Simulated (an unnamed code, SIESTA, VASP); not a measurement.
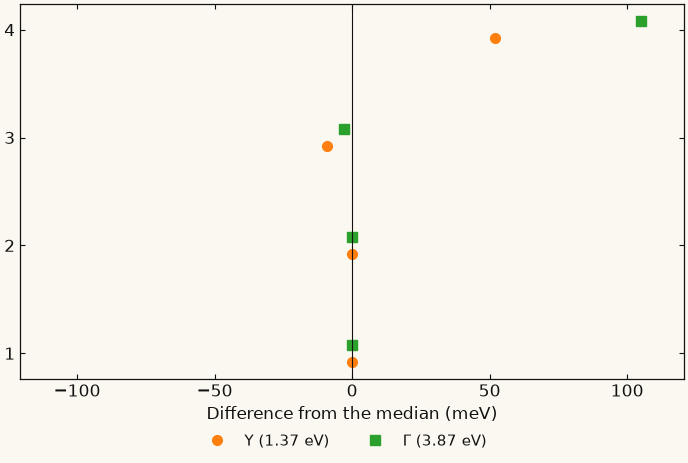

Direct gap at each named k point, for InSe, space group P1, 4 atoms in the cell, atoms moved at random, drawn with an rms of 0.05 Å; a = 6.18 Å, b = 6.18 Å, c = 5.07 Å, α = 108.68°, β = 108.68°, γ = 38.85°. Four runs by three programs used PBE (no spin polarisation, no spin-orbit coupling) on the same cell and 7×7×6 k mesh. The plot shows each result less the median of the plane-wave and all-electron runs, which the legend gives. In reduced coordinates of the cell that was run, Y is (0, 0, −0.5). The smallest gap over all k points computed is less than these values: 1.03 eV in the unnamed code, from the valence top at (0.429, 0.429, −0.167) in reduced coordinates to the conduction bottom at Y.

**The programs are the unnamed code, unnamed-code LAPW, SIESTA and VASP. Which number lies farthest out, and which program is it likely to be?**

Number 4, off by +105 meV at Γ; it is SIESTA (local basis). The numbers: 1 the unnamed code; 2 unnamed-code LAPW; 3 VASP; 4 SIESTA.

The plane-wave and all-electron programs (unnamed code, VASP and unnamed-code LAPW) agree within 9 meV at these points; their potentials differ as well, also in the shells treated as valence. SIESTA departs by up to +105 meV (at Γ).

```
    program          kind  valence electrons  Y (eV)  Γ (eV)
    unnamed   plane waves                 58   1.368   3.868
unnamed-code LAPW  all-electron                  –   1.368   3.868
       VASP   plane waves                 38   1.359   3.865
     SIESTA   local basis                 58   1.420   3.973
```

Settings. Unnamed-code PAW, 420 eV cutoff, Fermi-Dirac smearing of 0.05 eV (unnamed code). all-electron LAPW, Fermi-Dirac smearing of 0.05 eV (unnamed code). VASP PAW PBE potentials, release 64 (In_d, Se), 520 eV cutoff, Fermi-Dirac smearing of 0.05 eV (VASP 6.6.1). PseudoDojo 0.4 standard (PBE files), Fermi-Dirac smearing of 0.05 eV (SIESTA).

Spin-orbit coupling is left out, which matters for In and Se. LDA, GGA and most meta-GGA functionals understate gaps. The cell comes from a database of computed structures, and whether it is the stable form of this composition wasn't checked. SIESTA: the basis of atomic orbitals isn't converged, which shifts gaps and empty levels.

Wall time of the runs with 4 atoms in the input: PBE single point in the unnamed code (2 runs), 27 to 89 s each on 2 threads. They ran on various Arm Neoverse and Intel Xeon processors. Each time covers all that its run computed. The hosts were shared, and the unnamed code was a development build.
